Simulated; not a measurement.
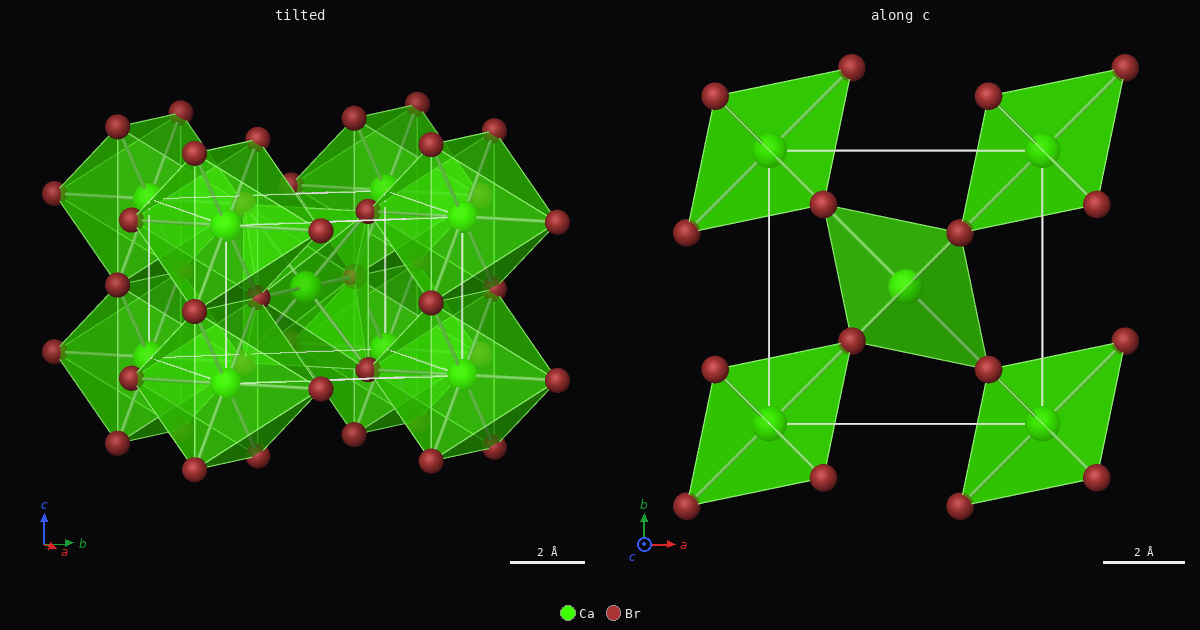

A polyhedral rendering, viewed slightly off an axis and along the c axis. One conventional unit cell is framed, with atoms on its boundary repeated. Some atoms of the next cells are drawn as well.

CaBr2, rutile, space group P4_2/mnm (No. 136), a = 6.810 Å, b = 6.810 Å, c = 4.359 Å, α = 90.00°, β = 90.00°, γ = 90.00°. The structure comes from a structure listed in the Materials Project. Earlier steps of the study, as a rule a relaxation of our own, may have changed the cell and positions, so they can lie some per cent off the listed ones. It was the input of a calculation with the program.

This one geometry was computed with an electronic-structure code (DFT, plane waves, PAW) at six levels of theory: LDA, PBE with spin-orbit coupling, r2SCAN, PBE, Hartree-Fock and PBE0. It was relaxed beforehand with r2SCAN.

### Which level gives the highest pressure at this volume, and what does that say about its equilibrium volume?

Highest: Hartree-Fock (3.3 GPa), which points to the largest equilibrium volume. Lowest, with the smallest volume: LDA (-2.3 GPa). Levels within 0.5 GPa of each other can't be told apart.

### How does the band gap change with the level of theory?

LDA: a gap of 4.16 eV, direct; PBE with spin-orbit coupling: a gap of 4.42 eV, direct; PBE: a gap of 4.44 eV, direct; r2SCAN: a gap of 5.00 eV, direct; PBE0: a gap of 6.46 eV, direct; Hartree-Fock: a gap of 12.37 eV, direct.

### Collect the results in a table.

| level | cutoff (eV) | k-mesh of the run's cell | gap (eV) | pressure (GPa) |
| --- | --- | --- | --- | --- |
| LDA | 420 | 4×4×6 | 4.16 | -2.3 |
| PBE with spin-orbit coupling | 420 | 4×4×6 | 4.42 | 0.7 |
| r2SCAN | 500 | 4×4×6 | 5.00 | 0.0 |
| PBE | 420 | 4×4×6 | 4.44 | 0.7 |
| Hartree-Fock | 420 | 2×2×4 | 12.37 | 3.3 |
| PBE0 | 420 | 2×2×4 | 6.46 | 0.3 |

Gaps are taken on the k-mesh, the band path or extra points of each run.

Time and hardware: 6 timed runs behind this (inputs of 6 atoms) needed 2.9 to 46 s of wall time each (median 15 s), on 4 threads of Arm Neoverse V2. Of these: LDA single point, 2.9 s; PBE band structure, 5.5 s; r2SCAN single point, 6.1 s; PBE0 single point, 34 s. Launch command: `dft run input.yaml --threads 4 --pin off --max-ram 5529MiB --backend cpu --events-out ev --progress --plain --runs-dir out`. This isn't a like-for-like benchmark. The hosts were shared with other jobs. The program was a development build.
